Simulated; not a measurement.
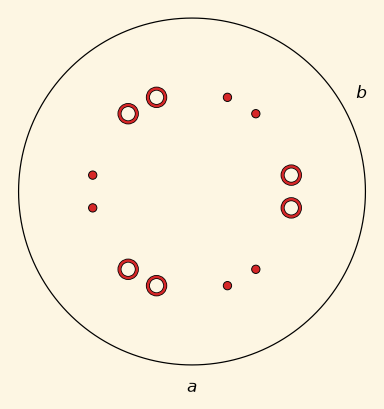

Stereographic projection: filled dots lie in the upper hemisphere, open rings in the lower. The c axis points at the viewer. The poles are all faces of one general form. Computed from the symmetry operations of a computed or model structure of composition LiGaO2.

Q: Identify the point group and its elements.

A: -3m (D3d), order 12, trigonal system: one threefold axis, three twofold axes, three mirror planes, an inversion centre.

Q: Can such a crystal be piezoelectric, pyroelectric or chiral?

A: It is centrosymmetric, so neither piezoelectric nor pyroelectric; it is not chiral.

Timing: the r2SCAN single point behind this (4 atoms in its input) took 45 s on one thread of Arm Neoverse V2. The host was shared with other jobs. The program was a development build.
